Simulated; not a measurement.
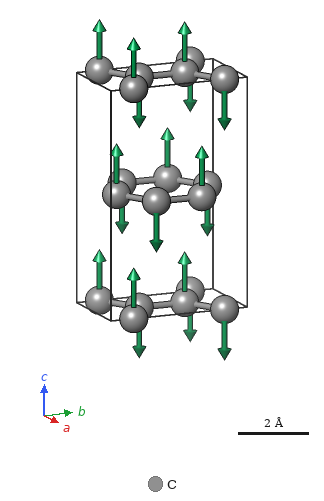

The lowest optical mode of solid C, space group Fmmm (No. 69), at the zone centre. Displacements are drawn as green arrows; their common scale and sign are arbitrary. Style: ball-and-stick. Shown: the conventional cell (4 times the calculation's cell), slightly off an axis. Lengths and directions refer to the drawn axes.

Computed with an electronic-structure code, DFT PBE+D3(BJ), scalar-relativistic, plane waves, PAW. Set-up: plane-wave cutoff 420 eV; k-point mesh 18 × 18 × 18; occupations gaussian; smearing width 0.02 eV; no spin polarisation.

Frequencies are those without the non-analytic (LO–TO) term.

### Is the structure stable against all modes at this point?

Yes: this softest mode has a real frequency, and so have all others here. That speaks for this wave vector alone: the rest of the zone isn't judged here. This is the B₃g mode at 26.0 THz, the lowest optical level, Raman-active by symmetry. All motion is along c; atoms of one kind move against one another, with no net shift of their sublattice; the C–C bond lengths don't change to first order, so for these it is a bending, tilting or sliding motion.

Cost: a run of the PBE+D3(BJ) phonon calculation behind this took 44 s (wall time) on one thread of Arm Neoverse V1, with a peak memory of 0.62 GiB. Launch command: `dft run input.yaml --threads 1 --pin off --max-ram 3072MiB --backend cpu --events-out ev --progress --plain --runs-dir out`. The host was shared, and the program was a development build.
